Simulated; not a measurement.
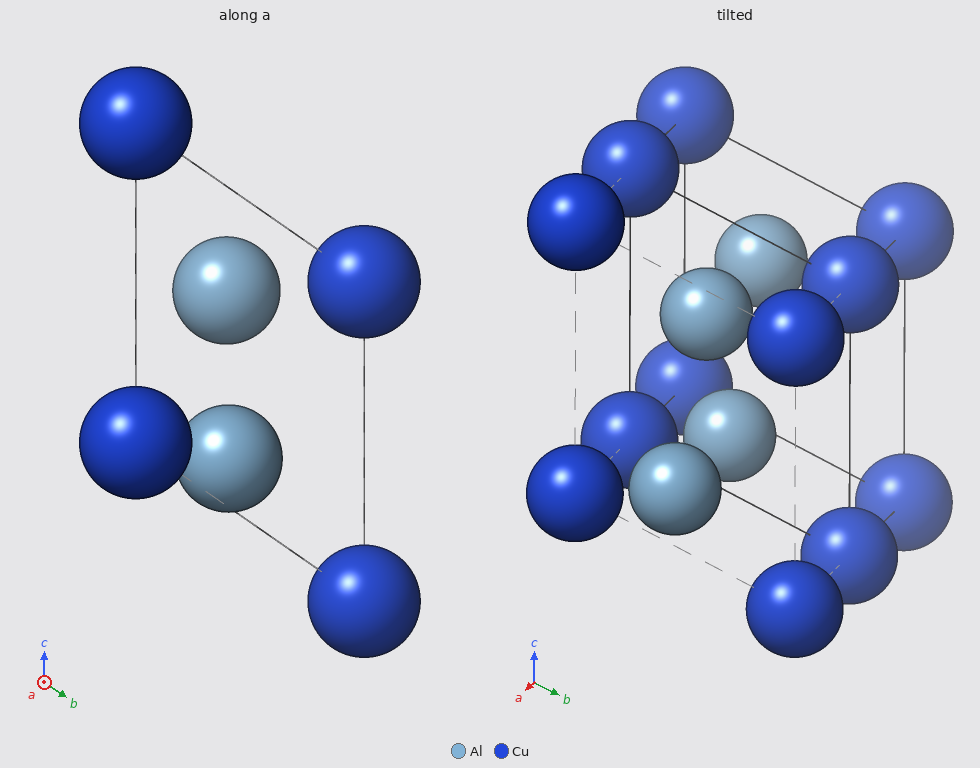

Figure: spheres-only view along the a axis and slightly off an axis. A 2×1×1 array of cells is drawn; the unit cell has the solid edges.

Al₂Cu, a = 4.18 Å, b = 4.19 Å, c = 4.20 Å, α = 119.20°, β = 91.14°, γ = 119.24°.

Computational set-up: DFT PBEsol, scalar-relativistic, plane waves, PAW, plane waves up to 420 eV, k-points about 0.18 Å⁻¹ apart, Gaussian smearing of 0.1 eV, no spin polarisation.

### What is the band gap, if any?

A metal: bands cross the Fermi level.

### Which way would the volume go on relaxing?

The computed pressure is -0.3 GPa (stretched: it would shrink). The stress isn't hydrostatic: its largest component is 8.4 GPa in size.

The structure comes from a structure listed in the Materials Project. The cell was then strained or its atoms displaced on purpose. It went into a calculation with the program.

At this level of theory the cell isn't at rest (force components up to 3.7 eV/Å), so its distances can differ from those at equilibrium, the more so the softer the solid.

The PBEsol single point behind this (3 atoms in its input) took 80 s of wall time on one thread (processor not recorded). The command was `dft run input.yaml --threads 1 --pin off --max-ram 1331MiB --backend cpu --events-out ev --progress --plain --runs-dir out`. The program was a development build.
